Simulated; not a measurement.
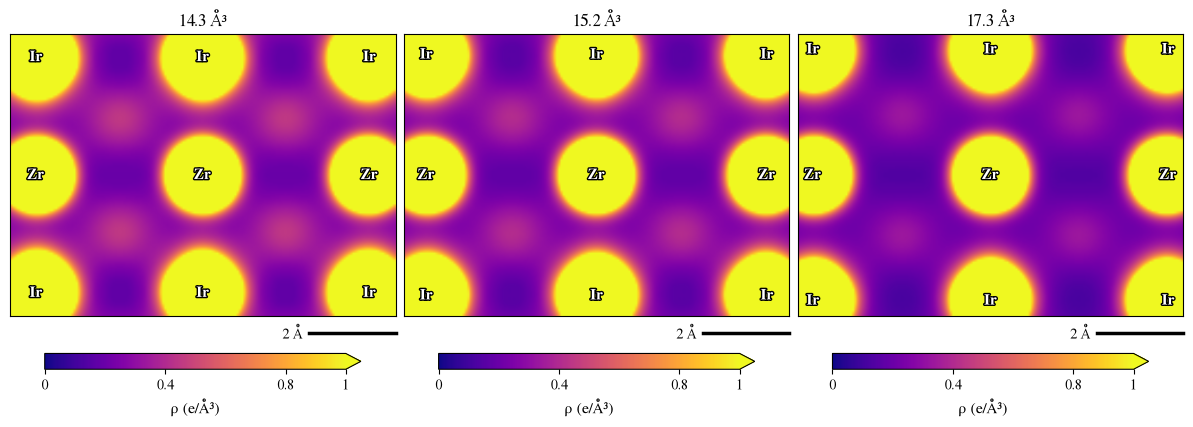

ZrIr3. The valence electron density of cells scaled evenly to different volumes (given per atom above each panel), on the (101) plane of each (indices in the axes of the cell below), at one length scale and on one colour scale.

Computed without spin polarisation.

These are results of an electronic-structure code, DFT PBE, scalar-relativistic, plane waves, PAW, not measurements.

Core electrons are frozen (PAW), and the valence fields are smoothed inside the atomic spheres.

The largest cell:

```
Zr Ir
1.0
     4.10530    0.00000    0.00000
     0.00000    4.10530    0.00000
     0.00000    0.00000    4.10530
Zr Ir
1 3
Direct
  0.00000 0.00000 0.00000
  0.00000 0.50000 0.50000
  0.50000 0.00000 0.50000
  0.50000 0.50000 0.00000
```

| volume (Å³/atom) | Zr–Ir contact in the plane (Å) | ρ at its midpoint (e/Å³) | pressure (GPa) | 
| --- | --- | --- | --- |
| 14.31 | 2.725 | 0.385 | 31.8 | 
| 15.25 | 2.784 | 0.349 | 8.8 | 
| 15.72 | 2.812 | ? | ? | 
| 17.30 | 2.903 | 0.287 | −20.5 | 

Q: Estimate the missing row, and compare with the calculation.

A: Over the known rows ln ρ falls by 1.65 per Å of Zr–Ir distance (a least-squares line), which gives 0.333 e/Å³ at 2.812 Å; the calculation gives 0.333 e/Å³. For the pressure, a straight line in volume between the neighbouring rows gives 2.1 GPa; the calculation gives 0.0, lower because pressure rises ever faster on compression.

Time and hardware: 4 timed runs behind this (PBE single point; inputs of 4 atoms) needed 7.2 to 51 s of wall time each, on one thread of Intel Xeon Platinum 8259CL (Skylake/Cascade Lake). Launch command: `dft run input.yaml --threads 1 --pin off --max-ram 2560MiB --backend cpu --events-out ev --progress --plain --runs-dir out`. The hosts were shared, and the program was a development build.
